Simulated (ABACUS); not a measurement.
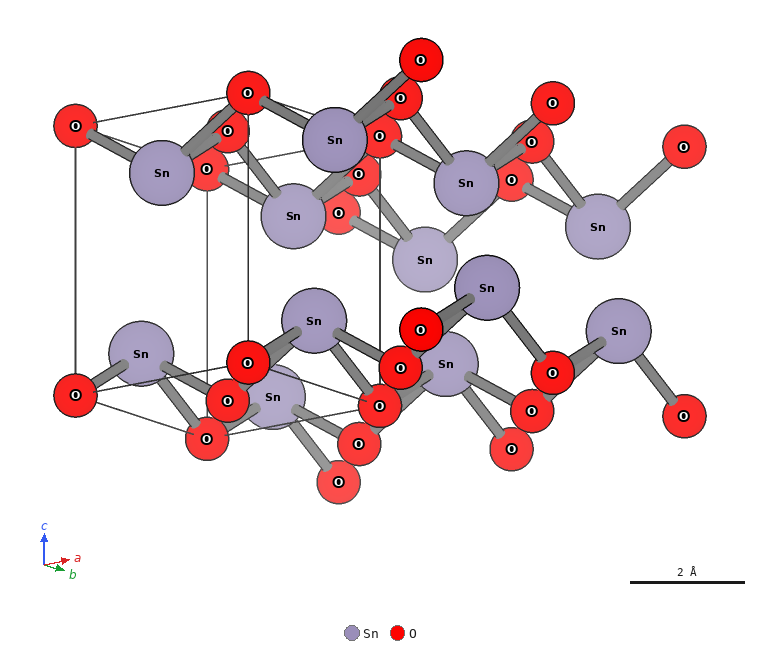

Figure 1. The input geometry (ball-and-stick view of the cell of the calculation, repeated 2 × 2 × 1, seen at an oblique angle). An atom can appear more than once, as a periodic image. Near neighbours in the periodic cell (some may lie outside the picture): Sn has 4 O at 2.23 Å; O has 4 Sn at 2.23 Å.

**SnO: band-structure run (part 1 of 2)**

SnO (4 atoms in the cell), computed with Kohn-Sham DFT of a periodic cell, LDA, GBRV ultrasoft 1.5 LDA, no spin polarisation (ABACUS 3.10.1).

The structure derives from a Materials Project entry. It belongs to a series of runs on one base structure; here: bands on the converged density.

## Output
```
ABACUS v3.10.1

               Atomic-orbital Based Ab-initio Computation at UStc

 ------------------------------------------------------------------------------------

 READING GENERAL INFORMATION
                           global_out_dir = OUT.SnO/
                           global_in_card = INPUT
                               pseudo_dir = ./
                              orbital_dir =
                                    DSIZE = 4
                                    GSIZE = 1

 READING UNITCELL INFORMATION
                                    ntype = 2
                  lattice constant (Bohr) = 1.88973
              lattice constant (Angstrom) = 1

 READING ATOM TYPE 1
                               atom label = Sn
                      L=0, number of zeta = 1
                      L=1, number of zeta = 1
                      L=2, number of zeta = 1
             number of atom for this type = 2

 READING ATOM TYPE 2
                               atom label = O
                      L=0, number of zeta = 1
                      L=1, number of zeta = 1
                      L=2, number of zeta = 1
             number of atom for this type = 2

                        TOTAL ATOM NUMBER = 4
CARTESIAN COORDINATES ( UNIT =       1.889726124600 Bohr ).
    atom                   x                   y                   z     mag                  vx                  vy                  vz
tauc_Sn1            1.9068476100        0.0000000000        3.7366616531  0.0000        0.0000000000        0.0000000000        0.0000000000
tauc_Sn2            0.0000000000        1.9068476100        1.1502516469  0.0000        0.0000000000        0.0000000000        0.0000000000
tauc_O1            0.0000000000        0.0000000000        0.0000000000  0.0000        0.0000000000        0.0000000000        0.0000000000
tauc_O2            1.9068476100        1.9068476100        0.0000000000  0.0000        0.0000000000        0.0000000000        0.0000000000

                          Volume (Bohr^3) = 479.649
                             Volume (A^3) = 71.0765

 Lattice vectors: (Cartesian coordinate: in unit of a_0)
              +3.8137                  +0                  +0
                   +0             +3.8137                  +0
                   +0                  +0            +4.88691
 Reciprocal vectors: (Cartesian coordinate: in unit of 2 pi/a_0)
            +0.262213                  -0                  +0
                   -0           +0.262213                  -0
                   +0                  -0           +0.204628
 The esolver type has been set to : ksdft_pw

                PAO radial cut off (Bohr) = 10

 Read in pseudopotential file is sn_lda_v1.4.uspp.F.UPF
                     pseudopotential type = US
          exchange-correlation functional = PZ
                 nonlocal core correction = 1
                        valence electrons = 14
                                     lmax = 2
                           number of zeta = 3
                     number of projectors = 6
                           L of projector = 0
                           L of projector = 0
                           L of projector = 1
                           L of projector = 1
                           L of projector = 2
                           L of projector = 2
                PAO radial cut off (Bohr) = 10

 Read in pseudopotential file is o_lda_v1.2.uspp.F.UPF
                     pseudopotential type = US
          exchange-correlation functional = PZ
                 nonlocal core correction = 1
                        valence electrons = 6
                                     lmax = 2
                           number of zeta = 2
                     number of projectors = 5
                           L of projector = 0
                           L of projector = 0
                           L of projector = 1
                           L of projector = 1
                           L of projector = 2
     initial pseudo atomic orbital number = 26

 SETUP THE ELECTRONS NUMBER
            electron number of element Sn = 14
      total electron number of element Sn = 28
             electron number of element O = 6
       total electron number of element O = 12
            AUTOSET number of electrons:  = 40
                           occupied bands = 20
                                   NBANDS = 30
                                   NLOCAL = 36

%%%%%%%%%%%%%%%%%%%%%%%%%%%%%%%%%%%%%%%%%%%%%%%%%%%%%%%%%%%%%%%%%%%%%%%%%%%%%%%%%%%%%%%%%%%%%%%%%%%%%%%%%%
 Warning: the number of valence electrons in pseudopotential > 4 for Sn: [Kr] 4d10 5s2 5p2
 Pseudopotentials with additional electrons can yield (more) accurate outcomes, but may be less efficient.
 If you're confident that your chosen pseudopotential is appropriate, you can safely ignore this warning.
%%%%%%%%%%%%%%%%%%%%%%%%%%%%%%%%%%%%%%%%%%%%%%%%%%%%%%%%%%%%%%%%%%%%%%%%%%%%%%%%%%%%%%%%%%%%%%%%%%%%%%%%%%

 SETUP THE PLANE WAVE BASIS
 energy cutoff for charge/potential (unit:Ry) = 160
            fft grid for charge/potential = [ 30, 30, 40 ]
                        fft grid division = [ 1, 1, 1 ]
        big fft grid for charge/potential = [ 45, 45, 54 ]
                                     nbxx = 109350
                                     nrxx = 36000

 SETUP PLANE WAVES FOR CHARGE/POTENTIAL
                    number of plane waves = 16533
                         number of sticks = 665

 PARALLEL PW FOR CHARGE/POTENTIAL
     PROC   COLUMNS(POT)             PW
        1            665          16533
 --------------- sum -------------------
        1            665          16533
                            number of |g| = 1121
                                  max |g| = 14.4718
                                  min |g| = 0

 energy cutoff for dense charge/potential (unit:Ry) = 320
      fft grid for dense charge/potential = [ 45, 45, 54 ]
                                     nrxx = 109350

 SETUP PLANE WAVES FOR dense CHARGE/POTENTIAL
                    number of plane waves = 46365
                         number of sticks = 1313

 PARALLEL PW FOR dense CHARGE/POTENTIAL
     PROC   COLUMNS(POT)             PW
        1           1313          46365
 --------------- sum -------------------
        1           1313          46365
                            number of |g| = 2848
                                  max |g| = 28.9396
                                  min |g| = 0

----------- Double Check Mixing Parameters Begin ------------
mixing_type: broyden
mixing_beta: 0.7
mixing_gg0: 1
mixing_gg0_min: 0.1
mixing_ndim: 8
----------- Double Check Mixing Parameters End ------------

 SETUP K-POINTS
                                    nspin = 1
                                   nkstot = 93
K-POINTS DIRECT COORDINATES
 KPOINTS    DIRECT_X    DIRECT_Y    DIRECT_Z  WEIGHT
       1  0.00000000  0.00000000  0.00000000  1.0000
       2  0.00000000  0.05000000  0.00000000  1.0000
       3  0.00000000  0.10000000  0.00000000  1.0000
       4  0.00000000  0.15000000  0.00000000  1.0000
       5  0.00000000  0.20000000  0.00000000  1.0000
       6  0.00000000  0.25000000  0.00000000  1.0000
       7  0.00000000  0.30000000  0.00000000  1.0000
       8  0.00000000  0.35000000  0.00000000  1.0000
       9  0.00000000  0.40000000  0.00000000  1.0000
      10  0.00000000  0.45000000  0.00000000  1.0000
      11  0.00000000  0.50000000  0.00000000  1.0000
      12  0.05000000  0.50000000  0.00000000  1.0000
      13  0.10000000  0.50000000  0.00000000  1.0000
      14  0.15000000  0.50000000  0.00000000  1.0000
      15  0.20000000  0.50000000  0.00000000  1.0000
      16  0.25000000  0.50000000  0.00000000  1.0000
      17  0.30000000  0.50000000  0.00000000  1.0000
      18  0.35000000  0.50000000  0.00000000  1.0000
      19  0.40000000  0.50000000  0.00000000  1.0000
      20  0.45000000  0.50000000  0.00000000  1.0000
      21  0.50000000  0.50000000  0.00000000  1.0000
      22  0.45000000  0.45000000  0.00000000  1.0000
      23  0.40000000  0.40000000  0.00000000  1.0000
      24  0.35000000  0.35000000  0.00000000  1.0000
      25  0.30000000  0.30000000  0.00000000  1.0000
      26  0.25000000  0.25000000  0.00000000  1.0000
      27  0.20000000  0.20000000  0.00000000  1.0000
      28  0.15000000  0.15000000  0.00000000  1.0000
      29  0.10000000  0.10000000  0.00000000  1.0000
      30  0.05000000  0.05000000  0.00000000  1.0000
[... 63 further k points ...]

           k-point number in this process = 24
       minimum distributed K point number = 23

[... K-POINTS CARTESIAN COORDINATES: 24 rows ...]

[... K-POINTS DIRECT COORDINATES: 24 rows ...]

 SETUP PLANE WAVES FOR WAVE FUNCTIONS
     energy cutoff for wavefunc (unit:Ry) = 40
              fft grid for wave functions = [ 30, 30, 40 ]
                    number of plane waves = 2669
                         number of sticks = 193

 PARALLEL PW FOR WAVE FUNCTIONS
     PROC   COLUMNS(POT)             PW
        1            193           2669
 --------------- sum -------------------
        1            193           2669

 SETUP NONLOCAL PSEUDOPOTENTIALS IN PLANE WAVE BASIS
 Sn non-local projectors:
 projector 1 L=0
 projector 2 L=0
 projector 3 L=1
 projector 4 L=1
 projector 5 L=2
 projector 6 L=2
 O non-local projectors:
 projector 1 L=0
 projector 2 L=0
 projector 3 L=1
 projector 4 L=1
 projector 5 L=2
      TOTAL NUMBER OF NONLOCAL PROJECTORS = 62

 Init Non-Local PseudoPotential table :
 Init Non-Local-Pseudopotential done.

                                     npwx = 2076

 Make real space PAO into reciprocal space.
       max mesh points in Pseudopotential = 769
     dq(describe PAO in reciprocal space) = 0.01
                                    max q = 763

 number of pseudo atomic orbitals for Sn is 3
WARNING: norm of atomic wavefunction # 3 of atomic type Sn is 0.999983, renormalized

 number of pseudo atomic orbitals for O is 2

 -------------------------------------------
 NONSELF-CONSISTENT
 -------------------------------------------
                                 init_chg = file
 try to read charge from file
 Read in the charge density: OUT.SnO//SnO-CHARGE-DENSITY.restart

 PW ALGORITHM --------------- ION=   1  ELEC=   1--------------------------------
 k(1/93) Iter steps (avg)=11 threshold=1e-07
 k(2/93) Iter steps (avg)=13 threshold=1e-07
 k(3/93) Iter steps (avg)=15 threshold=1e-07
 k(4/93) Iter steps (avg)=17 threshold=1e-07
 k(5/93) Iter steps (avg)=19 threshold=1e-07
 k(6/93) Iter steps (avg)=17 threshold=1e-07
 k(7/93) Iter steps (avg)=15 threshold=1e-07
 k(8/93) Iter steps (avg)=15 threshold=1e-07
 k(9/93) Iter steps (avg)=21 threshold=1e-07
 k(10/93) Iter steps (avg)=17 threshold=1e-07
 k(11/93) Iter steps (avg)=16 threshold=1e-07
 k(12/93) Iter steps (avg)=16 threshold=1e-07
 k(13/93) Iter steps (avg)=16 threshold=1e-07
 k(14/93) Iter steps (avg)=16 threshold=1e-07
 k(15/93) Iter steps (avg)=16 threshold=1e-07
 k(16/93) Iter steps (avg)=15 threshold=1e-07
 k(17/93) Iter steps (avg)=13 threshold=1e-07
 k(18/93) Iter steps (avg)=12 threshold=1e-07
 k(19/93) Iter steps (avg)=11 threshold=1e-07
 k(20/93) Iter steps (avg)=11 threshold=1e-07
 k(21/93) Iter steps (avg)=10 threshold=1e-07
 k(22/93) Iter steps (avg)=11 threshold=1e-07
 k(23/93) Iter steps (avg)=13 threshold=1e-07
 k(24/93) Iter steps (avg)=14 threshold=1e-07
[... levels at 24 k points of this process ...]

 Density error is 0.00000000000
                          Error Threshold = 1.00000000000e-07
----------------------------------------------------------
     Energy           Rydberg                 eV
```

The ABACUS run behind this: 4 atoms in its input, one SCF iteration, on 4 MPI ranks of Intel Xeon Platinum 8259CL (Skylake/Cascade Lake). The command was `OMP_NUM_THREADS=1 mpirun -np 4 abacus > log`.
